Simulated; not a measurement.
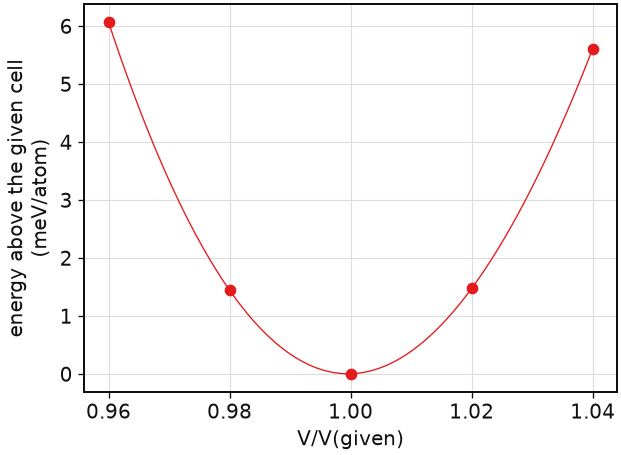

Plotted: energy above the given cell against V/V(given).

Method: plane-wave density functional theory, PAW datasets, Gaussian smearing 0.05 eV: equation of state, the given cell scaled in volume with shape and atoms relaxed at each volume; third-order Birch-Murnaghan fit. Level: PBEsol, no spin polarisation.

For which of these solids was it computed?
A. ZrOs, Pm-3m (No. 221), 17.1 Å³/atom
B. LaS, P6_3/mmc (No. 194), 24.6 Å³/atom
C. Be₂B, Fm-3m (No. 225), 7.9 Å³/atom

C, Be₂B: energy above the given cell from 0.00 meV/atom to 6.07 meV/atom, V0 7.866 Å³/atom, B0 148 GPa. The others give: LaS, energy above the given cell from 0.00 meV/atom to 11.32 meV/atom, V0 24.6 Å³/atom, B0 85.5 GPa; ZrOs, energy above the given cell from 0.00 meV/atom to 21.03 meV/atom, V0 17.1 Å³/atom, B0 228 GPa.

Time and hardware: 15 of the runs behind this (inputs of 2 to 4 atoms) needed 0.73 to 13 s of wall time each (median 1.6 s), on 4 threads of Arm Neoverse N1. The hosts were shared with other jobs. The program was a development build.
